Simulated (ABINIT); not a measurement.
# TiO2: oneshot calculation (part 2 of 2)

The same run, continued: TiO2 (R-3m, 3 atoms in the cell); Kohn-Sham DFT of a periodic cell, LDA, PseudoDojo NC SR LDA v0.4.1 standard (ABINIT 10.8.3); cutoff 952.4 eV, 6×6×6 k-mesh, fixed occupations. The structure derives from a Materials Project entry. The run did not end well.

Geometry of the input (Å; fractional positions):
```
1.4973  0.8645  6.9815
-1.4973  0.8645  6.9815
0.0000  -1.7290  6.9815
Ti 0.0000  0.0000  0.0000
O  0.3795  0.3795  0.3795
O  0.6205  0.6205  0.6205
```

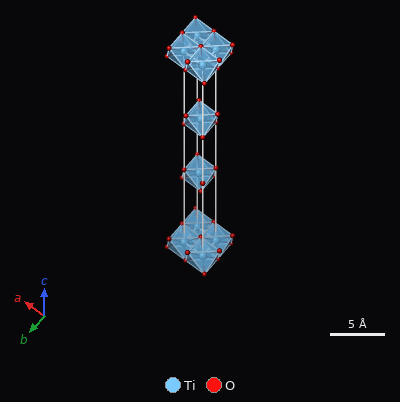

The input geometry (polyhedral view of the cell 3 times as large as that of the calculation, set on its symmetry axes, seen at an oblique angle; polyhedra are completed across the faces of the cell). An atom can appear more than once, as a periodic image.

### What the program printed, continued
```
     iter   Etot(hartree)      deltaE(h)  residm     vres2
 ETOT  1  -92.101320697180    -9.210E+01 2.132E-01 5.990E+03
 ETOT  2  -88.100249542482     4.001E+00 1.621E-01 1.093E+05
 ETOT  3  -92.471935378358    -4.372E+00 9.039E-02 5.153E+02
 ETOT  4  -92.492709982517    -2.077E-02 1.136E-01 5.473E+02
 ETOT  5  -92.520369695642    -2.766E-02 1.288E-01 6.876E+01
 ETOT  6  -92.523959107656    -3.589E-03 1.708E-02 9.744E+00
 ETOT  7  -92.524689210488    -7.301E-04 3.859E-03 7.018E-01
 ETOT  8  -92.524820391283    -1.312E-04 5.609E-04 5.967E-02
 ETOT  9  -92.524839783887    -1.939E-05 2.191E-04 3.833E-02
 ETOT 10  -92.524845795176    -6.011E-06 3.937E-05 1.556E-02
 ETOT 11  -92.524847651736    -1.857E-06 1.588E-05 9.392E-04
 ETOT 12  -92.524848064079    -4.123E-07 2.908E-06 5.364E-04
 ETOT 13  -92.524848186883    -1.228E-07 1.248E-06 1.210E-04
 ETOT 14  -92.524848218937    -3.205E-08 2.178E-07 9.335E-06
 ETOT 15  -92.524848227465    -8.528E-09 1.022E-07 2.230E-06
 ETOT 16  -92.524848230033    -2.569E-09 1.674E-08 3.541E-07
 ETOT 17  -92.524848230732    -6.985E-10 8.582E-09 2.050E-07
 ETOT 18  -92.524848230918    -1.857E-10 1.321E-09 1.913E-07
 ETOT 19  -92.524848230981    -6.330E-11 7.297E-10 3.584E-07
 ETOT 20  -92.524848230987    -5.727E-12 1.066E-10 4.481E-07
 ETOT 21  -92.524848231020    -3.371E-11 6.197E-11 1.409E-07
 ETOT 22  -92.524848231021    -6.111E-13 8.640E-12 1.393E-08
 ETOT 23  -92.524848231017     4.121E-12 4.985E-12 1.211E-09
 ETOT 24  -92.524848231023    -6.537E-12 6.235E-13 2.318E-10
 ETOT 25  -92.524848231034    -1.015E-11 3.740E-13 2.485E-10
 ETOT 26  -92.524848231020     1.349E-11 4.808E-14 9.010E-13

 At SCF step   26       vres2   =  9.01E-13 < tolvrs=  1.00E-12 =>converged.

 Cartesian components of stress tensor (hartree/bohr^3)
  sigma(1 1)=  3.51770757E-04  sigma(3 2)=  0.00000000E+00
  sigma(2 2)=  3.51770758E-04  sigma(3 1)=  0.00000000E+00
  sigma(3 3)=  2.15286653E-04  sigma(2 1)=  0.00000000E+00

--- !ResultsGS
iteration_state: {dtset: 1, }
comment   : Summary of ground state results
lattice_vectors:
- [  2.8295459,   1.6336391,  13.1932068, ]
- [ -2.8295459,   1.6336391,  13.1932068, ]
- [  0.0000000,  -3.2672782,  13.1932068, ]
lattice_lengths: [  13.59176,   13.59176,   13.59176, ]
lattice_angles: [ 24.032,  24.032,  24.032, ] # degrees, (23, 13, 12)
lattice_volume:   3.6591017E+02
convergence: {deltae:  1.349E-11, res2:  9.010E-13, residm:  4.808E-14, diffor: null, }
etotal    :  -9.25248482E+01
entropy   :   0.00000000E+00
fermie    :  -3.81622208E-02
cartesian_stress_tensor: # hartree/bohr^3
- [  3.51770757E-04,   0.00000000E+00,   0.00000000E+00, ]
- [  0.00000000E+00,   3.51770758E-04,   0.00000000E+00, ]
- [  0.00000000E+00,   0.00000000E+00,   2.15286653E-04, ]
pressure_GPa:  -9.0110E+00
xred      :
- [  0.0000E+00,   0.0000E+00,   0.0000E+00, Ti]
- [  3.7953E-01,   3.7953E-01,   3.7953E-01,  O]
- [  6.2047E-01,   6.2047E-01,   6.2047E-01,  O]
cartesian_forces: # hartree/bohr
- [  2.31296463E-18,  -0.00000000E+00,  -1.15648232E-18, ]
- [ -2.80553942E-18,  -2.51828603E-18,  -1.69628030E-02, ]
- [  4.92574786E-19,   2.51828603E-18,   1.69628030E-02, ]
force_length_stats: {min:   2.58597308E-18, max:   1.69628030E-02, mean:   1.13085353E-02, }
...

 Integrated electronic density in atomic spheres:
 ------------------------------------------------
 Atom  Sphere_radius  Integrated_density
    1        2.00000          9.42829266
    2        2.00000          6.20381034
    3        2.00000          6.20381034
================================================================================

 ----iterations are completed or convergence reached----

 Mean square residual over all n,k,spin=   48.541E-17; max=  48.084E-15
 reduced coordinates (array xred) for    3 atoms
       0.000000000000      0.000000000000      0.000000000000
       0.379533000000      0.379533000000      0.379533000000
       0.620467000000      0.620467000000      0.620467000000
 rms dE/dt=  1.8273E-01; max dE/dt=  2.2379E-01; dE/dt below (all hartree)
    1       0.000000000000      0.000000000000      0.000000000000
    2       0.223793768033      0.223793768033      0.223793768033
    3      -0.223793768033     -0.223793768033     -0.223793768033

 cartesian coordinates (angstrom) at end:
    1      0.00000000000000     0.00000000000000     0.00000000000000
    2      0.00000000000000    -0.00000000000000     7.94917946135535
    3     -0.00000000000000     0.00000000000000    12.99545370981910

 cartesian forces (hartree/bohr) at end:
    1      0.00000000000000    -0.00000000000000    -0.00000000000000
    2     -0.00000000000000    -0.00000000000000    -0.01696280296775
    3      0.00000000000000     0.00000000000000     0.01696280296775
 frms,max,avg= 7.9963420E-03 1.6962803E-02   0.000E+00  0.000E+00  0.000E+00 h/b

 cartesian forces (eV/Angstrom) at end:
    1      0.00000000000000    -0.00000000000000    -0.00000000000000
    2     -0.00000000000000    -0.00000000000000    -0.87226239938700
    3      0.00000000000000     0.00000000000000     0.87226239938700
 frms,max,avg= 4.1118844E-01 8.7226240E-01   0.000E+00  0.000E+00  0.000E+00 e/A
 length scales= 13.591755336500 13.591755336500 13.591755336500 bohr
              =  7.192447175366  7.192447175366  7.192447175366 angstroms
 Fermi (or HOMO) energy (hartree) =  -0.03816   Average Vxc (hartree)=  -0.29783
 Eigenvalues (hartree) for nkpt=  32  k points:
 kpt#   1, nband= 12, wtk=  0.00463, kpt=  0.0000  0.0000  0.0000 (reduced coord)
  -2.08590   -1.22540   -1.21564   -1.21564   -0.66471   -0.59757   -0.17168   -0.17051
  -0.17051   -0.06090   -0.04444   -0.04444
 prteigrs : prtvol=0 or 1, do not print more k-points.

--- !EnergyTerms
iteration_state     : {dtset: 1, }
comment             : Components of total free energy in Hartree
kinetic             :  4.48311540632146E+01
hartree             :  6.47172036603957E+01
xc                  : -1.67987811188673E+01
Ewald energy        : -1.62804937659419E+01
psp_core            :  1.79682159772630E+00
local_psp           : -1.66169790085498E+02
non_local_psp       : -4.62096258204925E+00
total_energy        : -9.25248482310201E+01
total_energy_eV     : -2.51772938256506E+03
band_energy         : -1.54192437524287E+01
...

 Cartesian components of stress tensor (hartree/bohr^3)
  sigma(1 1)=  3.51770757E-04  sigma(3 2)=  0.00000000E+00
  sigma(2 2)=  3.51770758E-04  sigma(3 1)=  0.00000000E+00
  sigma(3 3)=  2.15286653E-04  sigma(2 1)=  0.00000000E+00

-Cartesian components of stress tensor (GPa)         [Pressure= -9.0110E+00 GPa]
- sigma(1 1)=  1.03494530E+01  sigma(3 2)=  0.00000000E+00
- sigma(2 2)=  1.03494530E+01  sigma(3 1)=  0.00000000E+00
- sigma(3 3)=  6.33395201E+00  sigma(2 1)=  0.00000000E+00

================================================================================
== DATASET  2 ==================================================================

--- !DatasetInfo
iteration_state: {dtset: 2, }
dimensions: {natom: 3, nkpt: 32, mband: 24, nsppol: 1, nspinor: 1, nspden: 1, mpw: 3648, }
cutoff_energies: {ecut:  35.0, pawecutdg:  -1.0, }
electrons: {nelect:   2.40000000E+01, charge:   0.00000000E+00, occopt:   1.00000000E+00, tsmear:   1.00000000E-02, }
meta: {optdriver: 0, ionmov: 0, optcell: 0, iscf: -2, paral_kgb: 0, }
...

 mkfilename : getden/=0, take file _DEN from output of DATASET   1.

 Exchange-correlation functional for the present dataset will be:
  LDA: Perdew-Wang 92 LSD fit to Ceperley-Alder data - ixc=7
  J.P.Perdew and Y.Wang, PRB 45, 13244 (1992)

 Real(R)+Recip(G) space primitive vectors, cartesian coordinates (Bohr,Bohr^-1):
 R(1)=  2.8295459  1.6336391 13.1932068  G(1)=  0.1767068  0.1020217  0.0252655
 R(2)= -2.8295459  1.6336391 13.1932068  G(2)= -0.1767068  0.1020217  0.0252655
 R(3)=  0.0000000 -3.2672782 13.1932068  G(3)=  0.0000000 -0.2040434  0.0252655
 Unit cell volume ucvol=  3.6591017E+02 bohr^3
 Angles (23,13,12)=  2.40315567E+01  2.40315567E+01  2.40315567E+01 degrees

 getcut: wavevector=  0.0000  0.0000  0.0000  ngfft=  75  75  75
         ecut(hartree)=     35.000   => boxcut(ratio)=   2.04462
--------------------------------------------------------------------------------

================================================================================
 Non-SCF case, kpt    1 (  0.00000  0.00000  0.00000), residuals and eigenvalues=
  2.94E-13  4.52E-13  4.92E-13  4.74E-13  1.81E-13  3.09E-13  4.31E-13  3.00E-13
  5.32E-13  3.28E-13  3.72E-13  1.92E-13  5.47E-13  3.20E-13  6.90E-13  4.63E-13
  3.83E-13  8.79E-13  2.10E-13  4.47E-13  3.59E-13  2.61E-08  3.08E-10  3.23E-08
 -2.0859E+00 -1.2254E+00 -1.2156E+00 -1.2156E+00 -6.6471E-01 -5.9757E-01
 -1.7168E-01 -1.7051E-01 -1.7051E-01 -6.0903E-02 -4.4445E-02 -4.4445E-02
  5.9586E-02  5.9586E-02  1.2232E-01  2.1527E-01  2.1527E-01  2.2340E-01
  3.3544E-01  3.7448E-01  4.7224E-01  7.0854E-01  7.2751E-01  7.2751E-01
 prteigrs : prtvol=0 or 1, do not print more k-points.

--- !ResultsGS
iteration_state: {dtset: 2, }
comment   : Summary of ground state results
lattice_vectors:
- [  2.8295459,   1.6336391,  13.1932068, ]
- [ -2.8295459,   1.6336391,  13.1932068, ]
- [  0.0000000,  -3.2672782,  13.1932068, ]
lattice_lengths: [  13.59176,   13.59176,   13.59176, ]
lattice_angles: [ 24.032,  24.032,  24.032, ] # degrees, (23, 13, 12)
lattice_volume:   3.6591017E+02
convergence: {deltae:  0.000E+00, res2:  0.000E+00, residm:  9.995E-13, diffor:  0.000E+00, }
etotal    :  -9.25248482E+01
entropy   :   0.00000000E+00
fermie    :  -3.81622208E-02
cartesian_stress_tensor: null
pressure_GPa: null
xred      :
- [  0.0000E+00,   0.0000E+00,   0.0000E+00, Ti]
- [  3.7953E-01,   3.7953E-01,   3.7953E-01,  O]
- [  6.2047E-01,   6.2047E-01,   6.2047E-01,  O]
cartesian_forces: null
force_length_stats: {min: null, max: null, mean: null, }
...

 Integrated electronic density in atomic spheres:
 ------------------------------------------------
 Atom  Sphere_radius  Integrated_density
    1        2.00000          9.42829266
    2        2.00000          6.20381034
    3        2.00000          6.20381034
================================================================================

 ----iterations are completed or convergence reached----

 Mean square residual over all n,k,spin=   50.194E-14; max=  99.947E-14
 reduced coordinates (array xred) for    3 atoms
       0.000000000000      0.000000000000      0.000000000000
       0.379533000000      0.379533000000      0.379533000000
       0.620467000000      0.620467000000      0.620467000000

 cartesian coordinates (angstrom) at end:
    1      0.00000000000000     0.00000000000000     0.00000000000000
    2      0.00000000000000    -0.00000000000000     7.94917946135535
    3     -0.00000000000000     0.00000000000000    12.99545370981910
 length scales= 13.591755336500 13.591755336500 13.591755336500 bohr
              =  7.192447175366  7.192447175366  7.192447175366 angstroms
 Eigenvalues (hartree) for nkpt=  32  k points:
 kpt#   1, nband= 24, wtk=  0.00463, kpt=  0.0000  0.0000  0.0000 (reduced coord)
  -2.08590   -1.22540   -1.21564   -1.21564   -0.66471   -0.59757   -0.17168   -0.17051
  -0.17051   -0.06090   -0.04444   -0.04444    0.05959    0.05959    0.12232    0.21527
   0.21527    0.22340    0.33544    0.37448    0.47224    0.70854    0.72751    0.72751
 prteigrs : prtvol=0 or 1, do not print more k-points.

================================================================================
== DATASET  3 ==================================================================

--- !DatasetInfo
iteration_state: {dtset: 3, }
dimensions: {natom: 3, nkpt: 32, mband: 20, nsppol: 1, nspinor: 1, nspden: 1, mpw: 3648, }
cutoff_energies: {ecut:  35.0, pawecutdg:  -1.0, }
electrons: {nelect:   2.40000000E+01, charge:   0.00000000E+00, occopt:   1.00000000E+00, tsmear:   1.00000000E-02, }
meta: {optdriver: 4, gwcalctyp: 5, }
...

 mkfilename : getwfk/=0, take file _WFK from output of DATASET   2.

 mkfilename : getden/=0, take file _DEN from output of DATASET   1.

 Exchange-correlation functional for the present dataset will be:
  LDA: Perdew-Wang 92 LSD fit to Ceperley-Alder data - ixc=7
  J.P.Perdew and Y.Wang, PRB 45, 13244 (1992)

 SIGMA: Calculation of the GW corrections

 Based on a program developped by R.W. Godby, V. Olevano, G. Onida, and L. Reining.
 Incorporated in ABINIT by V. Olevano, G.-M. Rignanese, and M. Torrent.

 Real(R)+Recip(G) space primitive vectors, cartesian coordinates (Bohr,Bohr^-1):
 R(1)=  2.8295459  1.6336391 13.1932068  G(1)=  0.1767068  0.1020217  0.0252655
 R(2)= -2.8295459  1.6336391 13.1932068  G(2)= -0.1767068  0.1020217  0.0252655
 R(3)=  0.0000000 -3.2672782 13.1932068  G(3)=  0.0000000 -0.2040434  0.0252655
 Unit cell volume ucvol=  3.6591017E+02 bohr^3
 Angles (23,13,12)=  2.40315567E+01  2.40315567E+01  2.40315567E+01 degrees

--- Pseudopotential description ------------------------------------------------
- pspini: atom type   1  psp file is ./Ti.upf
  22.00000  12.00000  180309                  znucl, zion, pspdat
12 -1012 2 -1 1568                            pspcod,pspxc,lmax,lloc,mmax
     nproj     2     2     2

- pspini: atom type   2  psp file is ./O.upf
   8.00000   6.00000  201201                  znucl, zion, pspdat
12 -1012 2 -1 926                             pspcod,pspxc,lmax,lloc,mmax
     nproj     2     2     1

--------------------------------------------------------------------------------

 ==== K-mesh for the wavefunctions ====
 Number of points in the irreducible wedge :    32
 Reduced coordinates and weights :

     1)     0.00000000E+00  0.00000000E+00  0.00000000E+00       0.00463
     2)     1.66666667E-01  0.00000000E+00  0.00000000E+00       0.02778
     3)     3.33333333E-01  0.00000000E+00  0.00000000E+00       0.02778
     4)     5.00000000E-01  0.00000000E+00  0.00000000E+00       0.01389
   [... 28 further points ...]

 Together with 12 symmetry operations and time-reversal symmetry
 yields   216 points in the full Brillouin Zone.

 ==== Q-mesh for screening function ====
 Number of points in the irreducible wedge :    32
 Reduced coordinates and weights :

     1)     0.00000000E+00  0.00000000E+00  0.00000000E+00       0.00463
     2)     1.66666667E-01  0.00000000E+00  0.00000000E+00       0.02778
     3)     3.33333333E-01  0.00000000E+00  0.00000000E+00       0.02778
```

### What the run reported

```json
{"quantity": "outcome", "value": "stopped at the time limit"}
{"quantity": "space group (tolerance 0.01 Å)", "value": "R-3m (166)"}
{"quantity": "electrons treated", "value": "24"}
{"quantity": "gap on the k-point mesh", "value": "2.66 eV"}
{"quantity": "hardware", "value": "1 thread of Arm Neoverse V2, 24 GiB of memory available, shared host"}
```

### Diagnosis

The run was cut off by its time limit, so the output is incomplete. Points of doubt noted for this run: cutoff too low for stress.
